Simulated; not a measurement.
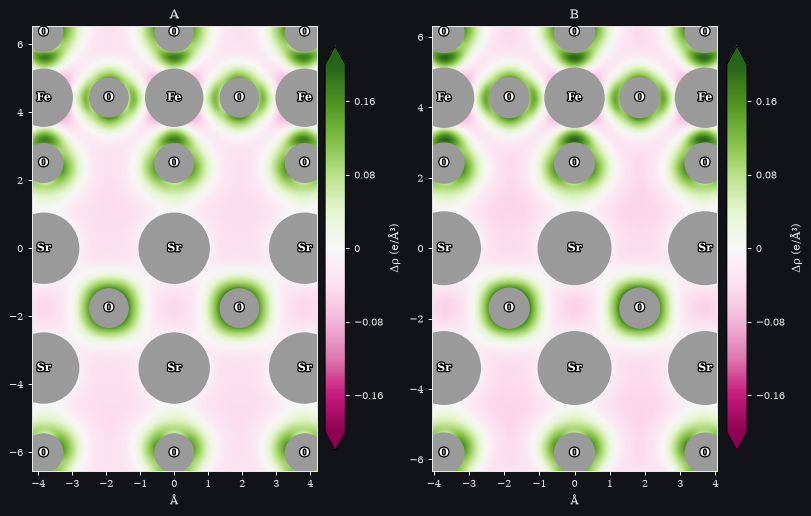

Sr2FeO4: deformation density on the (010) plane of the conventional cell at two volumes, with the same fractional coordinates and one colour scale. Grey discs cover the cores. Panel B has 90 % of the volume of panel A.

Space group I4/mmm; spin-polarised. It comes out metallic at this level (no Hubbard term), which in such compounds can be an artefact. The cell comes from a database of computed structures, not from a measurement.

All numbers below come from an electronic-structure code, DFT PBEsol, scalar-relativistic, plane waves, PAW.

Question: What changes between the database cell and the scaled one?

Answer: The pressure is −4 GPa in A and 13 GPa in B.
- Bader charges in A: Sr +1.54, Fe +1.69 and O −1.24 to −1.15 e; in B: Sr +1.52, Fe +1.71 and O −1.23 to −1.14 e.
- The rearranged charge is 0.23 e an atom in A and 0.22 e in B.
- The net moment is 3.40 μB a cell in A and 3.23 μB in B.
- The scaled cell isn't relaxed: forces reach 0.5 eV/Å.

Run times: 82 s (base cell) and 73 s (scaled cell), on 2 threads of Arm Neoverse N1 (shared host).
